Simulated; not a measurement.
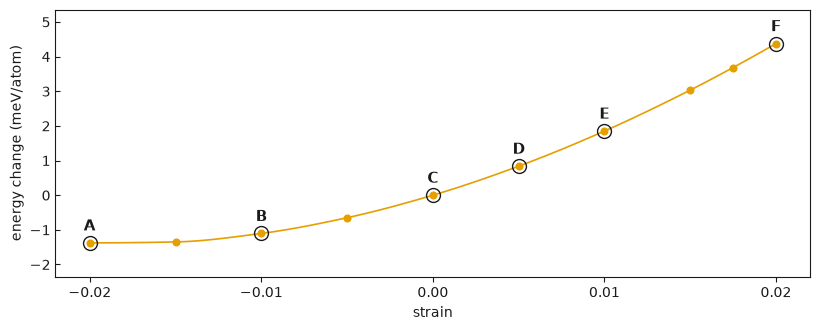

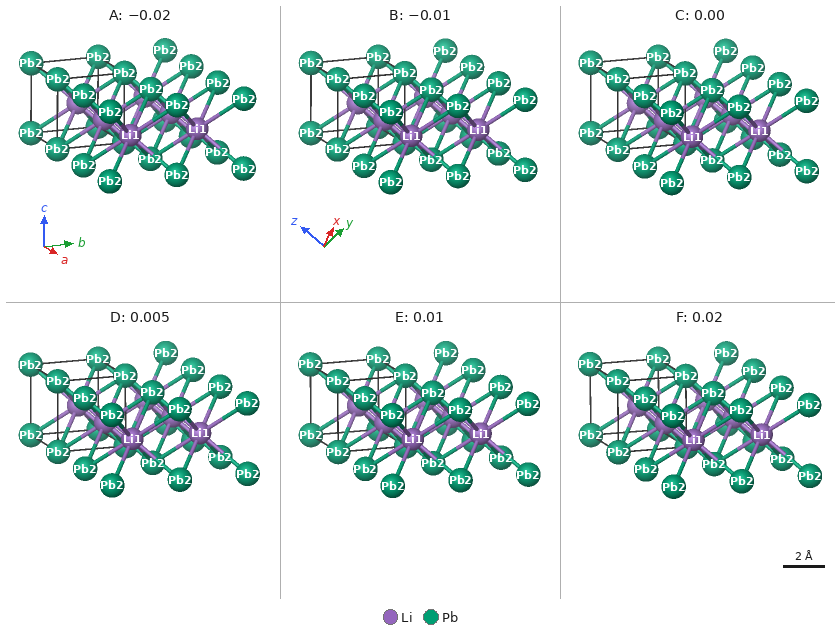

A scan of a crystal of LiPb (R-3m): the cell is strained along z alone, with the atoms kept at their fractional coordinates. x, y and z are the Cartesian axes of the input. The lettered frames are marked on the plot. The picture is a ball-and-stick view of the cell of the calculation, reduced to other axes, repeated 3 × 2 × 1 with one cell outlined, seen slightly off an axis. Lengths and directions refer to the drawn axes.

Computed with an electronic-structure code, DFT PBEsol, scalar-relativistic, plane waves, PAW. Settings: plane-wave cutoff 420 eV; k-point mesh 12 × 12 × 12; occupations gaussian; smearing width 0.15 eV; no spin polarisation. Energies (free energies at the smearing named) are counted from the cell as listed in its source, which wasn't relaxed.

Read off the main features of the energy profile.

The lowest computed point lies at the strain −0.02 (−1.38 meV/atom). The end points stand at −1.38 meV/atom (−0.02) and 4.38 meV/atom (0.02). The unrelaxed reference is under a pressure of −0.8 GPa, which tilts the curve. The distortion keeps the space group R-3m. At the strain −0.02 the cell of the drawing goes a 3.542 → 3.518 Å, b 3.542 → 3.518 Å, c 3.542 → 3.518 Å, α 90.5° → 89.7°, β 90.5° → 89.7°, γ 89.5° → 90.3°.

Time and hardware: 10 of the runs behind this (PBEsol single point; inputs of 2 atoms) took 6.1 to 13 s of wall time each (median 8.9 s), on one thread of Arm Neoverse N1 or Arm Neoverse V1. Launch command: `dft run input.yaml --threads 1 --pin off --max-ram 2560MiB --backend cpu --events-out ev --progress --plain --runs-dir out`. The hosts were shared with other jobs. The program was a development build.
